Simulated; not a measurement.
## Geometry relaxation of Zr8O17 (part 2 of 3)

Continued. System: Zr8O17 (defect cell, 25 atoms in the cell). Method: DFT PBE, scalar-relativistic, plane waves, PAW, no spin polarisation; cutoff 420 eV, 2×2×2 k-mesh, Gaussian smearing of 0.02 eV. The structure derives from a Materials Project entry. It belongs to a series of runs on one base structure; here: O_i, charge +0, atoms relaxed at the host's cell.

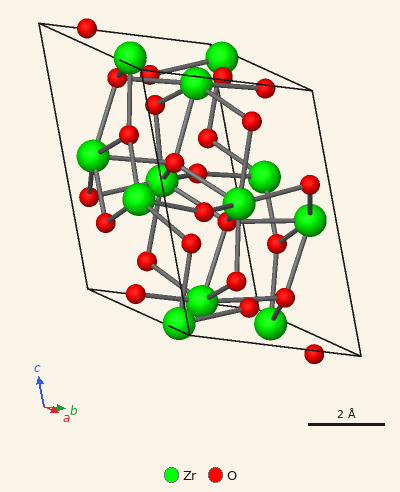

**Figure 1.** The geometry at step 17 of the log (ball-and-stick view of the cell of the calculation, seen slightly off an axis).

What the program printed, continued:
```
relax step  15: F+E_penalty+E_count = -43154.77996759 eV  Δ(F+E_penalty+E_count) = -1.056e-2 eV  max|allowed force component| = 3.121e-1 eV/Å  Δτ_max = 0.0384 Å  (6 SCF iters, dr2 threshold 2.88e-5 eV, accepted)
preconditioner: auto → Resta (q_TF=auto, 2.562 Å⁻¹)  ε∞=4.2  [insulator: Δε(μ)=3.763 eV  Ē_g=16.598 eV  σ=0.020 eV  W_gap=1.00  n_scr=76 (ndim 8)  ℏωp=29.5 eV  f_vac=0.026  D(μ)=0.00/eV (n_scr^D=0)  ε∞_Penn≈4.2]
SCF 16 converged in 5 iterations: F = -43154.788527 eV  dr2 = 2.39e-5
relax step  16: F+E_penalty+E_count = -43154.78852712 eV  Δ(F+E_penalty+E_count) = -8.560e-3 eV  max|allowed force component| = 6.284e-2 eV/Å  Δτ_max = 0.0292 Å  (5 SCF iters, dr2 threshold 2.97e-5 eV, accepted)
preconditioner: auto → Resta (q_TF=auto, 2.562 Å⁻¹)  ε∞=4.2  [insulator: Δε(μ)=3.781 eV  Ē_g=16.598 eV  σ=0.020 eV  W_gap=1.00  n_scr=76 (ndim 8)  ℏωp=29.5 eV  f_vac=0.026  D(μ)=0.00/eV (n_scr^D=0)  ε∞_Penn≈4.2]
SCF 17 converged in 7 iterations: F = -43154.789096 eV  dr2 = 4.75e-8
relax step  17: F+E_penalty+E_count = -43154.78909609 eV  Δ(F+E_penalty+E_count) = -5.690e-4 eV  max|allowed force component| = 4.663e-2 eV/Å  Δτ_max = 0.0121 Å  (7 SCF iters, accepted)
SCF iter   1: F=—  HF=-43154.789462 eV  |F-HF|=—  |Δ(HF+E_count)|=         —  Δρ=6.29e-4  dr2=4.26e-4  ethr=3.41e-6  ⟨swp⟩=2.0  Hψ=898  notcnv=0  defer=74
preconditioner: auto → Resta (q_TF=auto, 2.562 Å⁻¹)  ε∞=4.2  [insulator: Δε(μ)=3.776 eV  Ē_g=16.598 eV  σ=0.020 eV  W_gap=1.00  n_scr=76 (ndim 8)  ℏωp=29.5 eV  f_vac=0.026  D(μ)=0.00/eV (n_scr^D=0)  ε∞_Penn≈4.2]
SCF iter   2: F=—  HF=-43154.789400 eV  |F-HF|=—  |Δ(HF+E_count)|=   6.17e-5  Δρ=3.11e-4  dr2=9.75e-5  ethr=2.15e-7  ⟨swp⟩=2.0  Hψ=840  notcnv=0  defer=74
SCF iter   3: F=—  HF=-43154.789399 eV  |F-HF|=—  |Δ(HF+E_count)|=   1.64e-6  Δρ=1.32e-4  dr2=3.22e-5  ethr=4.92e-8  ⟨swp⟩=2.0  Hψ=690  notcnv=0  defer=74
SCF iter   4: F=—  HF=-43154.789394 eV  |F-HF|=—  |Δ(HF+E_count)|=   4.43e-6  Δρ=2.51e-5  dr2=1.21e-6  ethr=1.63e-8  ⟨swp⟩=2.0  Hψ=690  notcnv=0  defer=74
SCF iter   5: F=—  HF=-43154.789394 eV  |F-HF|=—  |Δ(HF+E_count)|=   2.31e-7  Δρ=1.19e-5  dr2=3.64e-7  ethr=6.09e-10  ⟨swp⟩=2.0  Hψ=714  notcnv=0  defer=74
SCF iter   6: F=-43154.789394 eV  HF=-43154.789394 eV  |F-HF|=5.49e-9  |Δ(HF+E_count)|=   4.86e-8  Δρ=3.64e-6  dr2=2.72e-8  ethr=5.05e-11  ⟨swp⟩=7.0  Hψ=2030  notcnv=0
SCF 18 converged in 6 iterations: F = -43154.789394 eV  dr2 = 2.72e-8
relax step  18: F+E_penalty+E_count = -43154.78939427 eV  Δ(F+E_penalty+E_count) = -2.982e-4 eV  max|allowed force component| = 9.627e-3 eV/Å  Δτ_max = 0.0042 Å  (6 SCF iters, accepted)
```

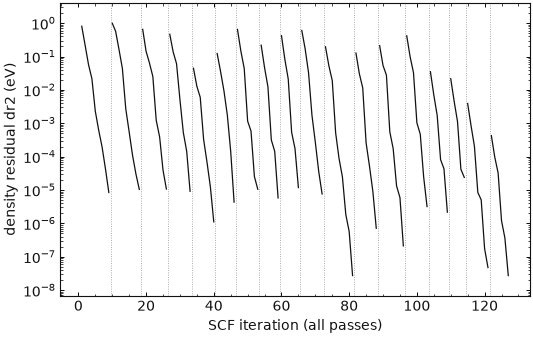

**Figure 2.** Convergence of the self-consistent field: density residual dr2 against the SCF iteration. The dotted lines part the SCF passes of the relaxation: geometry steps, rejected trials and re-solves on a re-selected basis. The 18 passes take 5 to 9 iterations each, 127 in all.

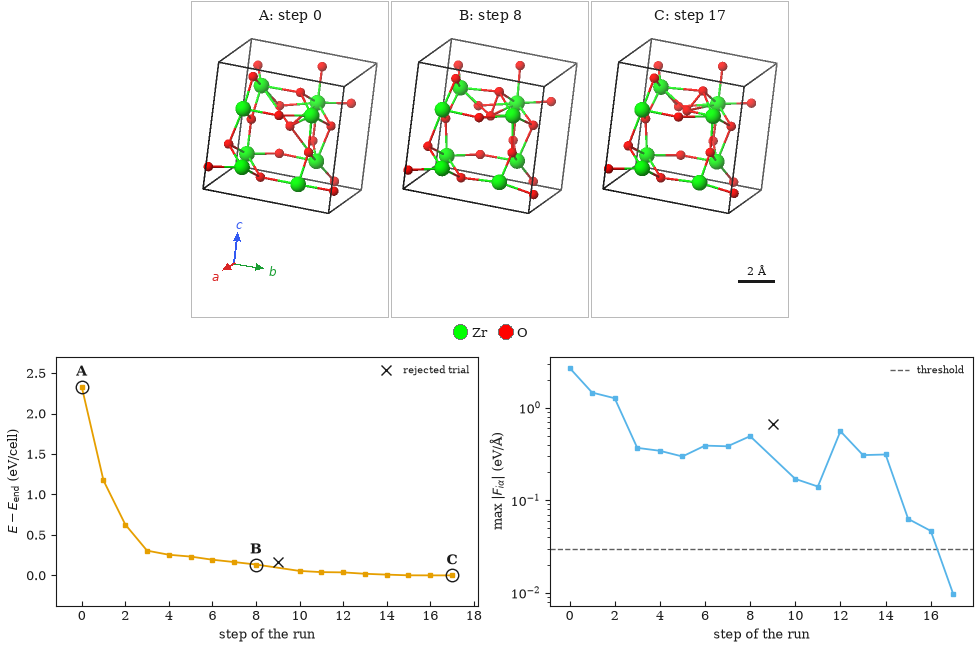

**Figure 3.** Frames of the relaxation (ball-and-stick view of the cell of the calculation (origin shifted), seen slightly off an axis) above the curves, on which the letters mark them (the first geometry is step 0 here and step 1 in the log).

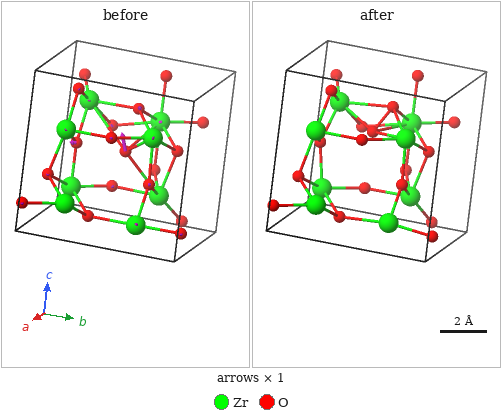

**Figure 4.** Before (left) and after (right) the relaxation, at one scale (ball-and-stick view of the cell of the calculation (origin shifted), seen slightly off an axis). The pink arrows give the displacements, at true length. After 17 geometry steps the energy has fallen by 2.332 eV per cell of the calculation. Largest force component: 2.7 eV/Å at the start, 0.0096 eV/Å at the end. The line search rejected the trial step at point 9 (counted from 0) and went back. O25 moves most: 0.88 Å. Largest moves by element: O 0.88 Å, Zr 0.13 Å. The cell doesn't change. Among the contacts that change: Zr5–O25 2.632 → 3.431 Å, Zr6–O25 2.933 → 2.171 Å, O16–O25 1.994 → 1.456 Å, Zr7–O25 1.967 → 2.118 Å. New near contacts form: O16–O25 (1.99 → 1.46 Å). Near contacts open: Zr5–O25 (2.63 → 3.43 Å). Among the angles that change: Zr6–O25–Zr7 109.8° → 148.0°, Zr2–O25–Zr6 73.2° → 91.0°, Zr2–O16–Zr4 107.1° → 115.4°. (Atoms are counted from 1 in the order of the input.)

```
SCF converged after 6 iterations
Free energy (F): -43154.789394 eV
Harris-Foulkes:  -43154.789394 eV  (|F-HF|=5.49e-9)
Internal energy: -43154.789394 eV  (E = F + TS)
E sigma→0 (E₀):  -43154.789394 eV
Fermi energy:    12.367416 eV
--- Per-component energies (eV) ---
  E_band       = -734.590912
  E_kinetic    = 5673.569996
  E_local      = -10457.103630  (includes V_loc(G=0)·N_el)
  E_nonlocal   = 1420.563529
  E_hartree    = 3508.373103
  E_xc         = -2567.017589
  E_vxc        = -3153.306549  (∫ρ·V_xc dr)
  E_paw        = -26308.601845  (= ΣΔE_a)
  E_vpaw       = -1235.101663  (= ΣTr[D̂ρ^β])
  E_aug_tail   = 0.042142  (compensation charges beyond the density's cutoff)
  E_ewald      = -14424.615100
  E_smearing   = -0.000000  (= −TS)
  E_closure    = -0.000000  (closes the sum)
  Σ components = -43154.789394   (vs F -43154.789394, Δ=0.00e0)
--- Forces (eV/Å), atoms counted from 1 ---
  atom   1  Zr    -0.00427290    -0.00019546    -0.00264401
  atom   2  Zr     0.00415779    -0.00202687     0.00053946
  atom   3  Zr    -0.00387729     0.00322784    -0.00962743
  atom   4  Zr     0.00153843     0.00192304    -0.00433680
  atom   5  Zr     0.00322057     0.00034914    -0.00329467
  atom   6  Zr    -0.00377643    -0.00065910    -0.00444482
  atom   7  Zr     0.00263719    -0.00221147     0.00572685
  atom   8  Zr    -0.00365300    -0.00055157     0.00206265
  atom   9  O     -0.00220585    -0.00314401    -0.00038253
  atom  10  O      0.00002403    -0.00216795     0.00217503
  atom  11  O     -0.00118619     0.00203192     0.00140465
  atom  12  O      0.00240845     0.00038907     0.00200477
  atom  13  O      0.00014792     0.00088236    -0.00009847
  atom  14  O     -0.00258778    -0.00099704     0.00169165
  atom  15  O      0.00350593     0.00256731     0.00018436
  atom  16  O      0.00022597    -0.00098306     0.00302333
  atom  17  O     -0.00177244    -0.00088822    -0.00263142
  atom  18  O      0.00141334    -0.00094073     0.00199518
  atom  19  O      0.00109503     0.00208379     0.00377033
  atom  20  O      0.00007848    -0.00131239     0.00227252
  atom  21  O      0.00913951     0.00145160     0.00129349
  atom  22  O     -0.00119570    -0.00058206    -0.00086067
  atom  23  O     -0.00285097     0.00140120    -0.00226313
  atom  24  O      0.00085891    -0.00023796    -0.00007530
  atom  25  O     -0.00324553     0.00044007     0.00250748
  max |Σ_I F_I| component: 1.73e-4 eV/Å
--- Band table (eV) ---
  k-point 0: bands = ["-37.1924", "-37.1677", "-37.1334", "-37.0668", "-37.0572", "-37.0484", "-37.0328", "-37.0244", "-15.8897", "-15.7051", "-15.6169", "-15.5594", "-15.5305", "-15.5025", "-15.4799", "-15.4459", "-15.4217", "-15.3818", "-15.3557", "-15.3477", "-15.3266", "-15.2387", "-15.1761", "-15.1635", "-15.1238", "-15.1008", "-15.0745", "-15.0589", "-15.0427", "-15.0215", "-15.0021", "-14.9825", "-10.9894", "-6.3216", "-6.2294", "-6.1446", "-5.9857", "-5.8794", "-5.7855", "-5.7368", "-5.6305", "-5.5914", "-5.4662", "-5.4198", "-5.3465", "-5.2431", "-5.2194", "-5.1801", "-4.4562", "3.8311", "4.4780", "4.7094", "5.9593", "6.0062", "6.1775", "6.2989", "6.3821", "6.4785", "6.6168", "6.6474", "6.7090", "6.7513", "6.9024", "6.9520", "7.0775", "7.2515", "7.3132", "7.4451", "7.4756", "7.5436", "7.6818", "7.8108", "7.8705", "8.0654", "8.1946", "8.3036", "8.3841", "8.5063", "8.5470", "8.6580", "8.7420", "8.7725", "8.8579", "8.9785", "9.1317", "9.1856", "9.2654", "9.3339", "9.4321", "9.4849", "9.5598", "9.6361", "9.7302", "9.7891", "9.8594", "9.9549", "10.1010", "10.1624", "10.4133", "14.2558", "14.3946", "14.6221", "14.7823", "14.9037", "15.0462", "15.1459", "15.2209", "15.4267", "15.6081", "15.6660", "15.7859", "15.8460", "15.9240", "15.9783", "16.0911", "16.2533", "16.3270", "16.4584", "16.6921", "16.8558", "17.0538", "17.2692", "17.3525", "17.3860"]
  k-point 1: bands = ["-37.1929", "-37.1679", "-37.1336", "-37.0652", "-37.0573", "-37.0493", "-37.0320", "-37.0249", "-15.9160", "-15.7053", "-15.6651", "-15.6037", "-15.5732", "-15.5426", "-15.5053", "-15.4596", "-15.4216", "-15.3852", "-15.3270", "-15.2619", "-15.2361", "-15.2049", "-15.1665", "-15.1462", "-15.1121", "-15.1007", "-15.0799", "-15.0597", "-15.0470", "-15.0174", "-15.0099", "-14.9710", "-10.9946", "-6.5738", "-6.3942", "-6.1159", "-5.9636", "-5.9422", "-5.7748", "-5.7292", "-5.6611", "-5.5166", "-5.4299", "-5.3746", "-5.2630", "-5.2180", "-5.1420", "-5.0661", "-4.4547", "3.8193", "4.4940", "4.7144", "5.9366", "6.0241", "6.1172", "6.1443", "6.2276", "6.3553", "6.5271", "6.5697", "6.6374", "6.7664", "6.8384", "7.0107", "7.1091", "7.2048", "7.3573", "7.4586", "7.6858", "7.7522", "7.8588", "7.9373", "8.0676", "8.1141", "8.1808", "8.3229", "8.4213", "8.4661", "8.5565", "8.6795", "8.7726", "8.8742", "8.9396", "8.9928", "9.0827", "9.1099", "9.1762", "9.2110", "9.3395", "9.4233", "9.4796", "9.6067", "9.6789", "9.8221", "9.9357", "10.0131", "10.1076", "10.2700", "10.3773", "14.3107", "14.4331", "14.6653", "14.7866", "14.8845", "14.9825", "15.1086", "15.3090", "15.3753", "15.4094", "15.4981", "15.6708", "15.7822", "15.9331", "16.0334", "16.1229", "16.2360", "16.3751", "16.5697", "16.6345", "16.7556", "16.9119", "17.0101", "17.2040", "17.3366"]
  k-point 2: bands = ["-37.1931", "-37.1685", "-37.1321", "-37.0709", "-37.0531", "-37.0453", "-37.0357", "-37.0244", "-16.0396", "-15.6780", "-15.6349", "-15.6015", "-15.5623", "-15.5278", "-15.5103", "-15.4229", "-15.3888", "-15.3590", "-15.3096", "-15.2747", "-15.2589", "-15.2103", "-15.1690", "-15.1464", "-15.1312", "-15.0814", "-15.0695", "-15.0605", "-15.0444", "-15.0357", "-14.9929", "-14.9790", "-11.0658", "-6.5442", "-6.2466", "-6.0497", "-6.0066", "-5.9307", "-5.8597", "-5.8261", "-5.6186", "-5.5796", "-5.4224", "-5.3583", "-5.3090", "-5.1914", "-5.1109", "-5.0646", "-4.4487", "3.8433", "4.4707", "4.6306", "6.0047", "6.0989", "6.1568", "6.2362", "6.2690", "6.4356", "6.5073", "6.5665", "6.6726", "6.7587", "6.8711", "6.9991", "7.1285", "7.2202", "7.2843", "7.3589", "7.4166", "7.6547", "7.7841", "7.9325", "8.0308", "8.0841", "8.1981", "8.2984", "8.4799", "8.5339", "8.5884", "8.6810", "8.7580", "8.8186", "8.9019", "8.9723", "9.0329", "9.1073", "9.1469", "9.2607", "9.3267", "9.4846", "9.5620", "9.6526", "9.6903", "9.8404", "9.8625", "10.0327", "10.1543", "10.2156", "10.4772", "14.3256", "14.4467", "14.7172", "14.7785", "14.9066", "15.0061", "15.1005", "15.2456", "15.3762", "15.5088", "15.5525", "15.6549", "15.7863", "15.8959", "16.0567", "16.1476", "16.2250", "16.4285", "16.4978", "16.6014", "16.8148", "16.9935", "17.1405", "17.2176", "17.4055"]
  k-point 3: bands = ["-37.1935", "-37.1687", "-37.1323", "-37.0696", "-37.0537", "-37.0452", "-37.0352", "-37.0247", "-16.0500", "-15.7175", "-15.6576", "-15.6227", "-15.5982", "-15.5726", "-15.5408", "-15.4498", "-15.3576", "-15.3135", "-15.2854", "-15.2245", "-15.2119", "-15.1947", "-15.1530", "-15.1299", "-15.1133", "-15.0837", "-15.0735", "-15.0560", "-15.0494", "-15.0267", "-15.0000", "-14.9752", "-11.0711", "-6.7076", "-6.3402", "-6.1959", "-6.0300", "-5.9156", "-5.8812", "-5.8234", "-5.6749", "-5.4482", "-5.2894", "-5.2766", "-5.2253", "-5.1815", "-5.0810", "-5.0534", "-4.4253", "3.8336", "4.4569", "4.5984", "5.8958", "5.9240", "6.1006", "6.2850", "6.2953", "6.4223", "6.4866", "6.6206", "6.6684", "6.7911", "6.8912", "7.0615", "7.1555", "7.2313", "7.3081", "7.4475", "7.5759", "7.7033", "7.7552", "7.8665", "7.9239", "8.1184", "8.1495", "8.2551", "8.3571", "8.4350", "8.4970", "8.5606", "8.7301", "8.8916", "8.9465", "9.0487", "9.1087", "9.1832", "9.2998", "9.3522", "9.3937", "9.5354", "9.6093", "9.6323", "9.7431", "9.8272", "9.8686", "9.9427", "10.1394", "10.3337", "10.4791", "14.3000", "14.4312", "14.5370", "14.6472", "14.9206", "15.0590", "15.1867", "15.2352", "15.2780", "15.4633", "15.6328", "15.6707", "15.7731", "15.9026", "15.9707", "16.0622", "16.2422", "16.4974", "16.5553", "16.6183", "16.7749", "16.8239", "16.9058", "17.0895", "17.1631"]
--- Relaxed structure (18 steps of the walk, 17 accepted, 0 SCFs on fresh bases) ---
  F+E_penalty+E_count = -43154.78939427 eV   max|allowed force component| = 9.627e-3 eV/Å
  atoms:
    - { symbol: Zr, position: [0.2088333457818312, 0.4461220495704899, 0.4792389459879522] }
    - { symbol: Zr, position: [0.19532863786945104, 0.945513952699903, 0.9771237879772792] }
    - { symbol: Zr, position: [0.7042977287442106, 0.48054751659566297, 0.9344202035920002] }
    - { symbol: Zr, position: [0.7214543492385539, 1.0011281097584288, 0.4629746263758167] }
    - { symbol: Zr, position: [0.29161917785253255, 0.015063883135369383, 0.5517275346649011] }
    - { symbol: Zr, position: [0.28605444911750366, 0.5076408122814571, 0.042205669932939976] }
    - { symbol: Zr, position: [0.8013921071467677, 0.060485108366407025, 0.01439653313512318] }
    - { symbol: Zr, position: [0.7889481047328785, 0.5565689626399929, 0.5027304340514055] }
    - { symbol: O, position: [0.15336427108068218, 0.6960246636275235, 0.5162336755195246] }
    - { symbol: O, position: [0.15261187366557713, 0.196369624916632, 0.02304314973967541] }
    - { symbol: O, position: [0.6673055112461062, 0.041994892595098476, 0.6992820016238573] }
    - { symbol: O, position: [0.6510483907232558, 0.5321768146954736, 0.1839634194477849] }
    - { symbol: O, position: [0.9799445869912248, 0.3952946582875545, 0.13146949012737996] }
    - { symbol: O, position: [0.980151360614991, 0.894333793072557, 0.6341273822843847] }
    - { symbol: O, position: [0.5214857479239653, 0.36443475999633856, 0.5945000367921568] }
    - { symbol: O, position: [0.5014266033619, 0.8882303958289623, 0.1244295609521287] }
    - { symbol: O, position: [0.4824536700574377, 0.1381484933036548, 0.8893539970524051] }
    - { symbol: O, position: [0.481121377130112, 0.6390479374135676, 0.38740500105518894] }
    - { symbol: O, position: [0.014987404571332805, 0.10145779226400471, 0.3563407412743248] }
    - { symbol: O, position: [0.011447925127985339, 0.5996546846688205, 0.854883228132658] }
    - { symbol: O, position: [0.31898430343672496, 0.42579653405418183, 0.782079830283967] }
    - { symbol: O, position: [0.35181070366785794, 0.9828782016439432, 0.30834188426436215] }
    - { symbol: O, position: [0.8535183365391932, 0.804823004561689, 0.9677960642533262] }
    - { symbol: O, position: [0.8430173641127633, 0.308030947210959, 0.46095609777817437] }
    - { symbol: O, position: [0.4711947691651613, 0.7762436224113276, 0.9418035006012828] }
```

A run of the PBE relaxation behind this (25 atoms in its input) took 54 s of wall time on 8 threads of Arm Neoverse V2, with a peak memory of 0.98 GiB. Command: `dft run input.yaml --threads 8 --pin off --max-ram 16384MiB --backend cpu --events-out ev --progress --plain --runs-dir out`. The machine was shared, and the program was a development build.
